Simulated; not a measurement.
# CuO: band-structure calculation (part 2 of 2)

Continued. System: CuO (P222, 16 atoms in the cell). Method: DFT r2SCAN, scalar-relativistic, plane waves, PAW, spin-polarised; cutoff 500 eV, 6×8×6 k-mesh, Gaussian smearing of 0.05 eV, collinear spins. The structure derives from an entry of the Crystallography Open Database.

Geometry of the input (Å; fractional positions):
```
3.6501  0.0000  5.4555
0.0000  -4.0974  0.0000
4.4586  0.0000  -4.8178
Cu 0.1250  -0.2510  0.1243
Cu 0.3743  0.2510  -0.1249
O  0.3750  -0.0000  0.1250
O  0.6250  0.0000  -0.1250
Cu 0.3757  0.2510  0.3749
Cu 0.6250  0.7490  0.1257
O  0.6250  0.5000  0.3750
O  0.8750  0.5000  0.1250
Cu 0.6250  -0.2510  0.6243
Cu 0.8743  0.2510  0.3751
O  0.8750  -0.0000  0.6250
O  1.1250  0.0000  0.3750
Cu 0.8757  0.2510  0.8749
Cu 1.1250  0.7490  0.6257
O  1.1250  0.5000  0.8750
O  1.3750  0.5000  0.6250
```

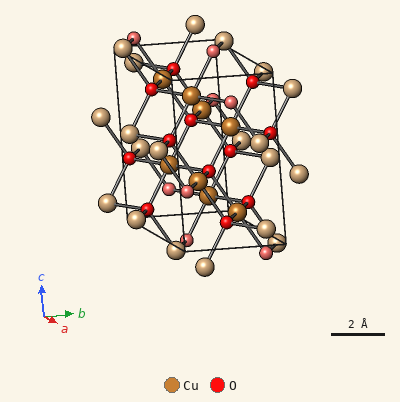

*The structure (ball-and-stick view of the cell of the calculation, seen slightly off an axis; neighbours outside the cell are drawn fainter).*

Log, continued:
```
  k-point 0 ↑: bands = ["-106.3362", "-106.3360", "-106.3354", "-106.3354", "-105.2503", "-105.2501", "-105.2495", "-105.2495", "-62.4501", "-62.4483", "-62.4430", "-62.4426", "-62.4133", "-62.4108", "-62.4107", "-62.4104", "-61.5487", "-61.5480", "-61.5432", "-61.5432", "-61.1747", "-61.1737", "-61.1689", "-61.1687", "-61.0709", "-61.0693", "-61.0629", "-61.0628", "-61.0375", "-61.0346", "-61.0345", "-61.0344", "-9.8121", "-8.9504", "-8.7768", "-8.7330", "-8.7088", "-8.5232", "-8.3941", "-8.0926", "2.6403", "4.1532", "4.1645", "4.2981", "4.3442", "4.3634", "4.4709", "5.2317", "5.4884", "5.5427", "5.6236", "5.7078", "5.7322", "5.7549", "5.7986", "5.9857", "6.0012", "6.0022", "6.0180", "6.6033", "6.6355", "6.9796", "7.3580", "7.4047", "7.5404", "7.6989", "7.7012", "7.7982", "7.8043", "7.8868", "7.9691", "7.9845", "8.0352", "8.0591", "8.0644", "8.0904", "8.1199", "8.2444", "8.2816", "8.3176", "8.4036", "8.4866", "8.4996", "8.5253", "8.5374", "8.6643", "8.6945", "8.7223", "8.7536", "8.8239", "8.9922", "9.0407", "9.0717", "9.0732", "9.2107", "9.7613", "9.7800", "10.4092", "10.4273", "10.4495", "11.2922", "12.3344", "12.3621", "12.8464", "12.9940", "13.5782", "16.5449", "16.5531", "16.5535", "16.5676", "17.8712", "18.6665", "19.1085", "21.6486", "21.7960", "22.4438", "23.6063", "23.6281", "23.6410", "23.6458", "24.0090", "24.1335", "24.2170", "24.2420", "24.2745", "24.2879", "24.7028", "24.7840", "24.7976", "24.8120", "24.8217", "25.3406", "26.6042", "26.6101", "26.9958", "27.6000", "28.2602", "28.3960", "28.9470", "29.1047", "30.1223", "30.1511", "30.1646", "30.1776", "30.6565", "31.4318", "31.4381", "31.4462", "31.4468", "32.5400", "34.2955", "34.9209", "35.0331", "35.8428", "35.8460", "35.8478", "35.8488", "36.0051", "36.8405"]
  k-point 1 ↑: bands = ["-106.3362", "-106.3360", "-106.3354", "-106.3354", "-105.2503", "-105.2501", "-105.2495", "-105.2495", "-62.4501", "-62.4483", "-62.4430", "-62.4426", "-62.4133", "-62.4109", "-62.4107", "-62.4103", "-61.5487", "-61.5480", "-61.5433", "-61.5432", "-61.1746", "-61.1737", "-61.1689", "-61.1687", "-61.0708", "-61.0693", "-61.0629", "-61.0627", "-61.0375", "-61.0348", "-61.0345", "-61.0342", "-9.7752", "-9.0500", "-8.8250", "-8.7395", "-8.5766", "-8.5298", "-8.3958", "-8.1025", "2.7436", "4.1703", "4.2168", "4.2490", "4.3367", "4.4349", "4.5254", "5.1602", "5.3361", "5.4080", "5.4883", "5.5924", "5.6851", "5.7890", "5.8528", "5.9069", "6.0277", "6.2133", "6.3059", "6.4725", "6.5639", "6.8948", "7.2279", "7.4598", "7.5015", "7.5596", "7.6204", "7.8176", "7.8419", "7.9201", "7.9451", "7.9829", "8.0345", "8.0714", "8.1112", "8.1668", "8.1939", "8.2625", "8.2865", "8.3308", "8.4189", "8.4641", "8.5184", "8.5577", "8.5791", "8.6378", "8.6821", "8.7529", "8.8412", "8.8731", "8.9145", "8.9963", "9.0512", "9.2154", "9.2602", "9.6749", "9.7395", "10.3130", "10.4763", "10.5560", "11.3653", "12.2690", "12.3456", "12.7778", "13.2316", "13.8221", "16.2101", "16.3232", "16.6370", "16.6902", "17.7071", "18.2272", "19.3697", "21.7266", "22.1213", "22.8396", "23.0689", "23.3469", "23.3709", "23.4973", "23.5617", "23.8893", "23.9441", "23.9565", "24.0118", "24.3987", "24.7802", "25.1613", "25.3466", "25.4196", "25.4835", "26.3529", "26.3743", "26.7647", "26.8842", "27.2294", "28.5871", "28.5900", "28.9381", "29.0574", "29.4507", "29.8108", "30.0823", "30.5370", "30.6165", "30.7524", "31.6947", "31.9025", "32.3313", "32.5177", "33.4279", "34.3202", "34.7140", "34.7334", "35.5666", "35.5913", "36.1058", "36.6547", "36.9238"]
  k-point 2 ↑: bands = ["-106.3362", "-106.3360", "-106.3354", "-106.3354", "-105.2503", "-105.2501", "-105.2495", "-105.2495", "-62.4500", "-62.4485", "-62.4429", "-62.4427", "-62.4132", "-62.4112", "-62.4107", "-62.4102", "-61.5487", "-61.5480", "-61.5433", "-61.5431", "-61.1746", "-61.1738", "-61.1689", "-61.1688", "-61.0707", "-61.0694", "-61.0630", "-61.0627", "-61.0373", "-61.0351", "-61.0345", "-61.0341", "-9.6716", "-9.2541", "-8.8218", "-8.6955", "-8.5798", "-8.4983", "-8.3494", "-8.1310", "3.0340", "3.8953", "4.3477", "4.3962", "4.4336", "4.5179", "4.6404", "4.9413", "5.0939", "5.1059", "5.2239", "5.5847", "5.7186", "5.7916", "5.8455", "6.0725", "6.1665", "6.2704", "6.3954", "6.4876", "6.5946", "6.6698", "6.9303", "7.2038", "7.4488", "7.5579", "7.6026", "7.7749", "7.8369", "7.8825", "7.9582", "7.9944", "8.0698", "8.1360", "8.1766", "8.2399", "8.2682", "8.3000", "8.3364", "8.3748", "8.4890", "8.5055", "8.5116", "8.5738", "8.6196", "8.6437", "8.7196", "8.7897", "8.8305", "8.9095", "8.9607", "9.0134", "9.0925", "9.2716", "9.4074", "9.4724", "9.6761", "10.2046", "10.5818", "10.6911", "11.5554", "12.1139", "12.2938", "12.6094", "13.8681", "14.4353", "15.5556", "15.8746", "16.6868", "16.8371", "17.3889", "17.4886", "20.0116", "21.9496", "22.0407", "22.4572", "22.5035", "22.8815", "22.9122", "23.3445", "23.5842", "23.7279", "24.1504", "24.2275", "24.3797", "24.8114", "24.8748", "25.1206", "25.7344", "25.9619", "26.3045", "26.4326", "26.5638", "26.9770", "27.0589", "27.8403", "28.5481", "28.6439", "28.9024", "29.0353", "29.2362", "29.3951", "30.0266", "30.2129", "30.4054", "30.9237", "31.0499", "32.4521", "32.5647", "32.7349", "32.8111", "33.0236", "34.2331", "35.2883", "35.4812", "35.5014", "35.5046", "36.3881", "36.5224"]
  k-point 99 ↓: bands = ["-106.3358", "-106.3358", "-106.3357", "-106.3357", "-105.2499", "-105.2499", "-105.2498", "-105.2498", "-62.4498", "-62.4494", "-62.4427", "-62.4423", "-62.4118", "-62.4115", "-62.4112", "-62.4107", "-61.5489", "-61.5488", "-61.5428", "-61.5427", "-61.1748", "-61.1746", "-61.1684", "-61.1683", "-61.0706", "-61.0705", "-61.0625", "-61.0624", "-61.0356", "-61.0353", "-61.0351", "-61.0349", "-9.2944", "-9.0986", "-8.8071", "-8.7790", "-8.7350", "-8.7106", "-8.2263", "-8.2259", "3.7350", "3.7400", "3.7520", "3.8656", "4.3670", "4.3768", "4.4069", "4.4270", "5.1997", "5.2045", "5.7008", "5.7243", "5.7694", "5.7853", "5.7979", "5.8095", "5.9895", "5.9908", "6.0507", "6.0627", "6.4540", "6.5620", "6.8643", "6.8720", "7.5179", "7.5183", "7.8427", "7.8597", "7.9408", "7.9531", "8.0434", "8.0510", "8.0667", "8.0785", "8.1718", "8.1953", "8.2870", "8.2927", "8.3214", "8.3220", "8.3410", "8.3525", "8.6671", "8.6743", "8.6774", "8.7048", "8.8341", "8.9460", "9.0335", "9.0370", "9.1222", "9.1316", "9.3934", "9.4035", "9.5008", "9.5425", "10.2587", "10.2825", "10.3095", "10.3195", "12.0503", "12.0602", "12.2133", "12.2341", "15.0689", "15.0760", "16.5238", "16.5383", "16.5416", "16.5459", "17.7272", "17.7343", "18.3686", "18.3931", "22.9976", "23.0126", "23.7548", "23.7584", "23.7597", "23.7602", "24.1353", "24.1416", "24.1784", "24.1968", "24.2652", "24.2842", "24.5080", "24.5112", "24.7764", "24.7841", "24.8055", "24.8092", "26.8241", "26.8673", "29.0284", "29.0856", "30.1145", "30.1239", "30.1369", "30.1559", "31.1122", "31.1144", "31.4100", "31.4101", "31.4248", "31.4265", "31.6435", "31.6487", "31.8425", "31.8562", "33.0769", "33.0854", "33.9262", "33.9683", "35.6361", "35.6444", "35.6446", "35.6461", "35.7419"]
--- Löwdin populations: 16 sites ---
  site symbol       q [e]    m [muB]
     0     Cu     17.9083     0.5019
     1     Cu     17.9083     0.5019
     2      O      6.9761     0.0000
     3      O      6.9674    -0.0000
     4     Cu     17.9083    -0.5019
     5     Cu     17.9083    -0.5019
     6      O      6.9723    -0.3665
     7      O      6.9734    -0.0000
     8     Cu     17.9083    -0.5019
     9     Cu     17.9083    -0.5019
    10      O      6.9761     0.0000
    11      O      6.9674     0.0000
    12     Cu     17.9083     0.5019
    13     Cu     17.9083     0.5019
    14      O      6.9723     0.3665
    15      O      6.9734    -0.0000
  spilling = 0.004775 (of n_electrons = 200.000000)
```

File populations.tsv:
```
# site	symbol	l	j	q_up	q_dn
# orbitals = lowdin
# n_electrons = 200.000000
# spilling = 0.004775
0	Cu	0_3S	-	0.998569	0.998566
0	Cu	0_4S	-	0.281222	0.300277
0	Cu	1_3P	-	2.999149	2.999239
0	Cu	2_3D	-	4.926196	4.405105
1	Cu	0_3S	-	0.998569	0.998566
1	Cu	0_4S	-	0.281222	0.300277
1	Cu	1_3P	-	2.999149	2.999239
1	Cu	2_3D	-	4.926195	4.405106
2	O	0_2S	-	0.921156	0.921156
2	O	1_2P	-	2.566902	2.566902
3	O	0_2S	-	0.922163	0.922165
3	O	1_2P	-	2.561536	2.561565
4	Cu	0_3S	-	0.998566	0.998569
4	Cu	0_4S	-	0.300277	0.281222
4	Cu	1_3P	-	2.999239	2.999149
4	Cu	2_3D	-	4.405106	4.926195
5	Cu	0_3S	-	0.998566	0.998569
5	Cu	0_4S	-	0.300277	0.281222
5	Cu	1_3P	-	2.999239	2.999149
5	Cu	2_3D	-	4.405105	4.926196
6	O	0_2S	-	0.898125	0.931426
6	O	1_2P	-	2.404782	2.737950
7	O	0_2S	-	0.920929	0.920929
7	O	1_2P	-	2.565746	2.565746
8	Cu	0_3S	-	0.998566	0.998569
8	Cu	0_4S	-	0.300277	0.281222
8	Cu	1_3P	-	2.999239	2.999149
8	Cu	2_3D	-	4.405105	4.926196
9	Cu	0_3S	-	0.998566	0.998569
9	Cu	0_4S	-	0.300277	0.281222
9	Cu	1_3P	-	2.999239	2.999149
9	Cu	2_3D	-	4.405106	4.926195
10	O	0_2S	-	0.921156	0.921156
10	O	1_2P	-	2.566902	2.566902
11	O	0_2S	-	0.922165	0.922163
11	O	1_2P	-	2.561565	2.561536
12	Cu	0_3S	-	0.998569	0.998566
12	Cu	0_4S	-	0.281222	0.300277
12	Cu	1_3P	-	2.999149	2.999239
12	Cu	2_3D	-	4.926195	4.405106
13	Cu	0_3S	-	0.998569	0.998566
13	Cu	0_4S	-	0.281222	0.300277
13	Cu	1_3P	-	2.999149	2.999239
13	Cu	2_3D	-	4.926196	4.405105
14	O	0_2S	-	0.931426	0.898125
14	O	1_2P	-	2.737950	2.404782
15	O	0_2S	-	0.920929	0.920929
15	O	1_2P	-	2.565746	2.565746
```

Key numbers:

- outcome: converged
- space group (tolerance 0.01 Å): P222 (16)
- electrons treated: 200
- free energy: −57590.0163 eV
- Fermi energy: 11.247 eV
- gap on the k-point mesh: 0.09 eV
- gap on the band path: 0.09 eV
- net moment of the cell: 0.00 μB
- integrated absolute moment: 6.50 μB
- pressure: 0.00 GPa
- largest force (length of the vector): 0.006 eV/Å
- hardware: 8 threads of Arm Neoverse V1, 24 GiB of memory available, shared host
- wall time: 16 min (CPU time 2.1 h)
- peak memory: 8.9 GiB

Remarks:

The program warns: the state was not tested for a lower one. Semilocal DFT without U tends to delocalise the d electrons of such compounds and to underestimate the gap.
